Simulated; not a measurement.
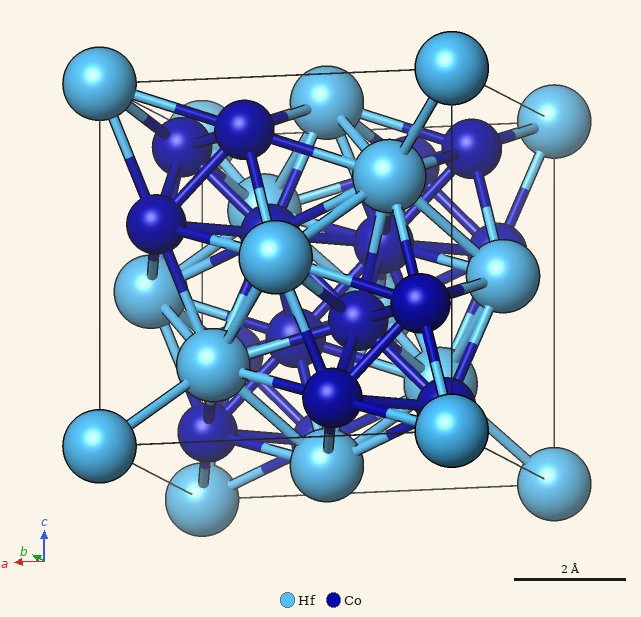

Ball-and-stick drawing of the structure, looking from a general direction. The conventional unit cell is drawn as a box.

Formula: HfCo2. Its lattice is face-centred cubic, its space group Fd-3m (No. 227). Among the common structure types it is cubic Laves phase (C15, MgCu₂ type). Cell content 8 Hf, 16 Co; Z = 8. The neighbours of Hf are twelve Co and four Hf (about 2.7 Å to Co, 2.9 Å to Hf). The neighbours of Co are six Hf and six Co (about 2.7 Å to Hf, 2.3 Å to Co). The bonds build a three-dimensional framework.

Origin of the cell: a structure based on an entry of the Crystallography Open Database. The cell was then strained or its atoms displaced on purpose. It went into a calculation with the program.

At this level of theory the run's own cell isn't at rest (compressed, at 15 GPa), so its distances can differ from those at equilibrium, the more so the softer the solid.

Run time: a run of the PBEsol single point behind this (6 atoms in its input) took 2.8 min (wall time) on one thread of Arm Neoverse V1, with a peak memory of 0.66 GiB. The host was shared, so the time is rough. The program was a development build.
